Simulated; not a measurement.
# Mending a single-point calculation on SnO$_{2}$

System: SnO$_{2}$ (Pnnm, 6 atoms in the cell).
Method of run A: DFT, PBE, plane waves, PAW, no spin polarisation.

The structure derives from an entry of the Crystallography Open Database. Some settings of this run were made unusual or wrong on purpose. Text and figures count atoms from 1; the logs count them from 0 in places.

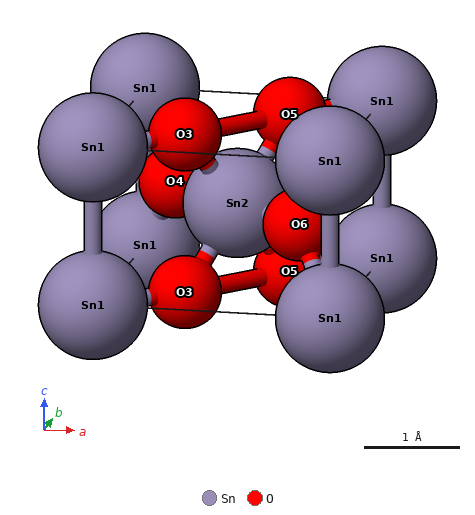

The structure (ball-and-stick view of the cell of the calculation, seen slightly off an axis; atoms are numbered from 1 in the order of the input). An atom can appear more than once, as a periodic image. Near neighbours in the periodic cell (some may lie outside the picture): Sn has 6 O at 1.11 Å and 2 Sn at 1.71 Å; O has 1 O at 1.40 Å and 3 Sn at 1.11 Å.

### Input, run A
```yaml
crystal:
  lattice:
    - [2.55471045, 0.0, 0.0]
    - [0.0, 2.55471045, 0.0]
    - [0.0, 0.0, 1.71347033]
  atoms:
    - { symbol: Sn, position: [0.0, 0.0, 0.0] }
    - { symbol: Sn, position: [0.5, 0.5, 0.5] }
    - { symbol: O, position: [0.324913651, 0.2882965224, 0.0] }
    - { symbol: O, position: [0.175086349, 0.7882965224, 0.5] }
    - { symbol: O, position: [0.675086349, 0.7117034776, 0.0] }
    - { symbol: O, position: [0.824913651, 0.2117034776, 0.5] }
basis:
  ecutwfc: 420
kpoints:
  mp_grid: { grid: [6, 6, 8] }
hamiltonian:
  xc: pbe
scf:
  occupations: { method: gaussian, width: 0.05 }
  max_iter: 50
output:
  forces: true
  eigenvalues: true
  stress: true
```

Launched with:
```bash
dft run input.yaml --threads 2 --pin off --max-ram 5120MiB --backend cpu --events-out ev --progress --plain --runs-dir out
```

Hardware: 2 threads of Arm Neoverse V2, 24 GiB of memory available, shared host.

### Output, shortened to warnings, some set-up lines, iterations and results (run A)
```
Basis set: ecut = 420 eV, 217 PW (Γ), exchange–correlation on 36×36×24 points (8 copies of the dense FFT grid, shifted against one another)
Symmetry: 8 space group operations
k-points: 80 of 288
Initial density: superposition of atomic densities (neutral atoms: chi_scale 0, normalization atom), corrected by the library's trained network
[...]
SCF iter   1: F=—  HF=-13957.957222 eV  |F-HF|=—  |Δ(HF+E_count)|=         —  Δρ=3.25e0  dr2=6.56e2  ethr=1.77e-3  ⟨swp⟩=37.3  Hψ=41236  notcnv=0  defer=12
SCF iter   2: F=—  HF=-13702.063468 eV  |F-HF|=—  |Δ(HF+E_count)|=    2.56e2  Δρ=1.63e0  dr2=1.77e2  ethr=1.77e-3  ⟨swp⟩=24.5  Hψ=35769  notcnv=2  defer=192
SCF iter   3: F=—  HF=-13606.672759 eV  |F-HF|=—  |Δ(HF+E_count)|=    9.54e1  Δρ=2.36e-1  dr2=2.29e0  ethr=1.77e-3  ⟨swp⟩=20.1  Hψ=30007  notcnv=0  defer=338
SCF iter   4: F=—  HF=-13605.511546 eV  |F-HF|=—  |Δ(HF+E_count)|=    1.16e0  Δρ=4.80e-2  dr2=8.93e-2  ethr=1.77e-3  ⟨swp⟩=13.6  Hψ=15775  notcnv=0  defer=261
SCF iter   5: F=—  HF=-13605.573442 eV  |F-HF|=—  |Δ(HF+E_count)|=   6.19e-2  Δρ=1.03e-2  dr2=4.01e-3  ethr=1.72e-4  ⟨swp⟩=11.6  Hψ=14627  notcnv=0  defer=194
SCF iter   6: F=—  HF=-13605.591806 eV  |F-HF|=—  |Δ(HF+E_count)|=   1.84e-2  Δρ=2.43e-3  dr2=2.96e-4  ethr=7.71e-6  ⟨swp⟩=9.1  Hψ=15425  notcnv=0  defer=146
SCF iter   7: F=—  HF=-13605.591729 eV  |F-HF|=—  |Δ(HF+E_count)|=   7.68e-5  Δρ=7.56e-4  dr2=1.86e-5  ethr=5.70e-7  ⟨swp⟩=9.4  Hψ=13290  notcnv=0  defer=142
SCF iter   8: F=—  HF=-13605.591670 eV  |F-HF|=—  |Δ(HF+E_count)|=   5.90e-5  Δρ=1.28e-4  dr2=6.37e-7  ethr=3.57e-8  ⟨swp⟩=10.9  Hψ=13901  notcnv=0  defer=140
SCF iter   9: F=-13605.591673 eV  HF=-13605.591673 eV  |F-HF|=1.04e-8  |Δ(HF+E_count)|=   2.61e-6  Δρ=1.28e-5  dr2=7.28e-9  ethr=1.92e-10  ⟨swp⟩=77.7  Hψ=75892  notcnv=0
SCF 1 converged in 9 iterations: F = -13605.591673 eV  dr2 = 7.28e-9
SCF converged after 9 iterations
Free energy (F): -13605.591673 eV
Harris-Foulkes:  -13605.591673 eV  (|F-HF|=1.04e-8)
Internal energy: -13605.590517 eV  (E = F + TS)
E sigma→0 (E₀):  -13605.591095 eV
Entropy (-TS):   -0.001156 eV (-0.193 meV/atom)
Fermi energy:    94.168502 eV
--- Per-component energies (eV) ---
  E_band       = 3144.651491
  E_kinetic    = 1631.635916
  E_local      = 1772.575577  (includes V_loc(G=0)·N_el)
  E_nonlocal   = 577.068188
  E_hartree    = 537.670285
  E_xc         = -1118.353056
  E_vxc        = -634.909999  (∫ρ·V_xc dr)
  E_paw        = -9229.956430  (= ΣΔE_a)
  E_vpaw       = -1277.074361  (= ΣTr[D̂ρ^β])
  E_aug_tail   = 0.016944  (compensation charges beyond the density's cutoff)
  E_ewald      = -7776.247941
  E_smearing   = -0.001156  (= −TS)
  E_closure    = 0.000000  (closes the sum)
  Σ components = -13605.591673   (vs F -13605.591673, Δ=0.00e0)
--- Forces (eV/Å), atoms counted from 1 ---
  atom   1  Sn     0.00000000     0.00000000     0.00000000
  atom   2  Sn     0.00000000    -0.00000000     0.00000000
  atom   3  O    -18.51275845   -69.99686385     0.00000000
  atom   4  O     18.51275845   -69.99686385     0.00000000
  atom   5  O     18.51275845    69.99686385     0.00000000
  atom   6  O    -18.51275845    69.99686385     0.00000000
  max |Σ_I F_I| component: 0.00e0 eV/Å
--- Stress (GPa, compression-positive) ---
    15798.751528       0.000000       0.000000
        0.000000   16268.325615       0.000000
        0.000000       0.000000   20946.220171
  P = ⅓ Tr σ = 17671.0991 GPa (176710.991 kbar)
```

Q: What should be changed in this input?

A: The input was spoiled on purpose: a lattice far too small (`crystal.lattice`). The atoms are squeezed together and the pressure is enormous. The run converged all the same; its numbers are those of the faulty input and shouldn't be used.

A run of the same system that converges differs from this input as follows (lines with − go, lines with + come):
```diff
-    - [2.55471045, 0.0, 0.0]
-    - [0.0, 2.55471045, 0.0]
-    - [0.0, 0.0, 1.71347033]
+    - [4.8277050007, 0.0, 0.0]
+    - [0.0, 4.8277050007, 0.0]
+    - [0.0, 0.0, 3.2379909335]
-  max_iter: 50
```

### Output, shortened to warnings, some set-up lines, iterations and results (run B)
```
Basis set: ecut = 420 eV, 1495 PW (Γ), exchange–correlation on 72×72×48 points (8 copies of the dense FFT grid, shifted against one another)
Symmetry: 8 space group operations
k-points: 80 of 288
Initial density: superposition of atomic densities (neutral atoms: chi_scale 0, normalization atom), corrected by the library's trained network
[...]
SCF iter   1: F=—  HF=-14317.943045 eV  |F-HF|=—  |Δ(HF+E_count)|=         —  Δρ=1.38e-3  dr2=6.75e-4  ethr=1.77e-3  ⟨swp⟩=6.0  Hψ=11176  notcnv=0  defer=6
SCF iter   2: F=—  HF=-14317.944700 eV  |F-HF|=—  |Δ(HF+E_count)|=   1.66e-3  Δρ=6.51e-4  dr2=1.28e-4  ethr=1.30e-6  ⟨swp⟩=2.1  Hψ=5321  notcnv=0  defer=14
SCF iter   3: F=—  HF=-14317.944956 eV  |F-HF|=—  |Δ(HF+E_count)|=   2.56e-4  Δρ=2.73e-4  dr2=3.49e-5  ethr=2.45e-7  ⟨swp⟩=3.0  Hψ=4624  notcnv=0
SCF iter   4: F=—  HF=-14317.944998 eV  |F-HF|=—  |Δ(HF+E_count)|=   4.28e-5  Δρ=4.49e-5  dr2=1.37e-6  ethr=6.70e-8  ⟨swp⟩=2.0  Hψ=3437  notcnv=0
SCF iter   5: F=-14317.945000 eV  HF=-14317.945000 eV  |F-HF|=1.01e-7  |Δ(HF+E_count)|=   1.84e-6  Δρ=1.33e-5  dr2=8.49e-8  ethr=2.63e-9  ⟨swp⟩=2.0  Hψ=3740  notcnv=0
SCF iter   6: F=-14317.945000 eV  HF=-14317.945000 eV  |F-HF|=3.78e-9  |Δ(HF+E_count)|=   1.24e-7  Δρ=3.83e-6  dr2=7.12e-9  ethr=1.63e-10  ⟨swp⟩=5.8  Hψ=9923  notcnv=0
SCF 1 converged in 6 iterations: F = -14317.945000 eV  dr2 = 7.12e-9
SCF converged after 6 iterations
Free energy (F): -14317.945000 eV
Harris-Foulkes:  -14317.945000 eV  (|F-HF|=3.78e-9)
Internal energy: -14317.945000 eV  (E = F + TS)
E sigma→0 (E₀):  -14317.945000 eV
Fermi energy:    9.045123 eV
--- Per-component energies (eV) ---
  E_band       = -154.326550
  E_kinetic    = 1077.491159
  E_local      = -2950.684989  (includes V_loc(G=0)·N_el)
  E_nonlocal   = 133.731638
  E_hartree    = 1517.789559
  E_xc         = -1053.188328
  E_vxc        = -561.569005  (∫ρ·V_xc dr)
  E_paw        = -8928.082371  (= ΣΔE_a)
  E_vpaw       = -888.884018  (= ΣTr[D̂ρ^β])
  E_aug_tail   = 0.009890  (compensation charges beyond the density's cutoff)
  E_ewald      = -4115.011559
  E_smearing   = -0.000000  (= −TS)
  E_closure    = -0.000000  (closes the sum)
  Σ components = -14317.945000   (vs F -14317.945000, Δ=0.00e0)
--- Forces (eV/Å), atoms counted from 1 ---
  atom   1  Sn    -0.00000000    -0.00000000     0.00000000
  atom   2  Sn    -0.00000000     0.00000000     0.00000000
  atom   3  O     -0.05020991     0.09734279     0.00000000
  atom   4  O      0.05020991     0.09734279     0.00000000
  atom   5  O      0.05020991    -0.09734279     0.00000000
  atom   6  O     -0.05020991    -0.09734279     0.00000000
  max |Σ_I F_I| component: 1.39e-17 eV/Å
--- Stress (GPa, compression-positive) ---
        0.118898       0.000000       0.000000
        0.000000      -1.282882       0.000000
        0.000000       0.000000      -0.620750
  P = ⅓ Tr σ = -0.5949 GPa (-5.949 kbar)
```

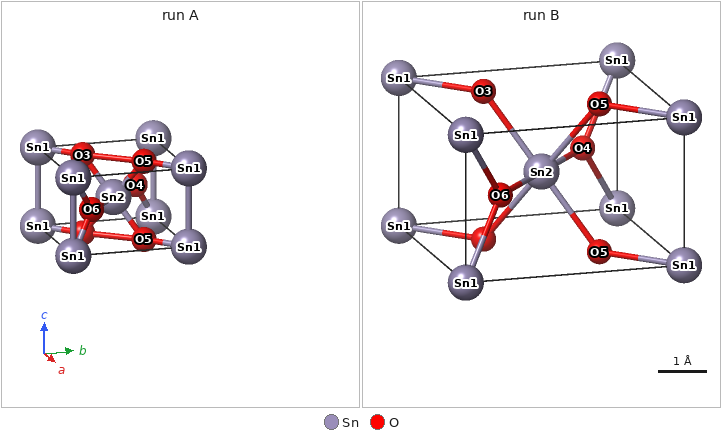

The two input geometries at one scale (ball-and-stick view of the cell of the calculation, seen slightly off an axis). No atom moves by more than 0.005 Å relative to the cell. Cell: a = b 2.555 → 4.828 Å (+89.0 %), c 1.713 → 3.238 Å (+89.0 %). Volume +574.8 %. Among the contacts that change: Sn1–Sn1 1.713 → 3.238 Å, O3–O5 1.404 → 2.653 Å, Sn1–O3 1.110 → 2.097 Å, Sn1–O4 1.108 → 2.093 Å.

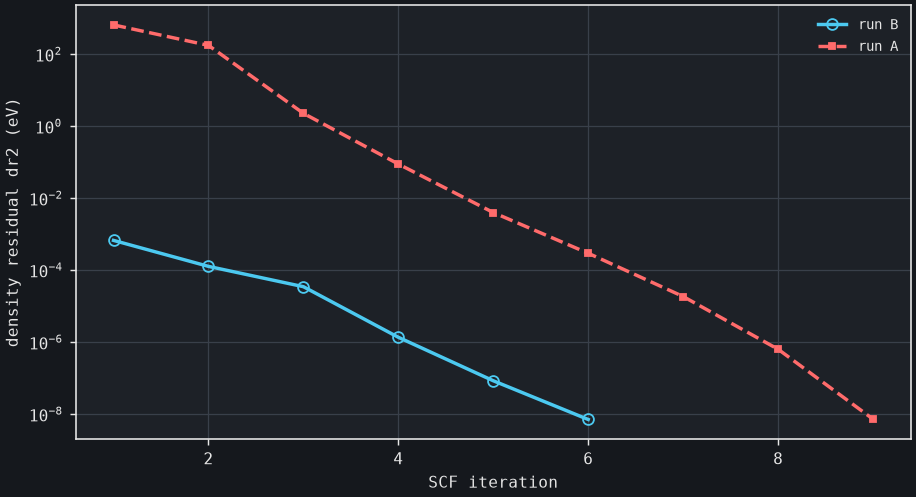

Convergence of the two runs: density residual dr2 against the SCF iteration. Run B takes 6 iterations in all, and run A takes 9.

### The two runs side by side

```csv
quantity,run A,run B
outcome,converged,converged
free energy per atom (eV),−2267.5986,−2386.3242
gap on the mesh (eV),0.00,0.85
pressure (GPa),17671.10,−0.59
volume per atom (Å³),1.86,12.58
largest force (eV/Å),72.404,0.110
SCF iterations,9,6
irreducible k-points,80,80
plane waves at Γ,217,1495
wall time (shared host),4 s,4.3 s
```

With the same functional and potentials, run B lies 118725.6 meV per atom lower. A gap of 0.85 eV opens on the mesh, where run A has none. The pressure goes from 17671.10 to −0.59 GPa. The largest force goes from 72.404 to 0.110 eV/Å. The volume per atom goes from 1.86 to 12.58 Å³. The SCF takes 6 iterations against 9. The plane waves at Γ go from 217 to 1495.
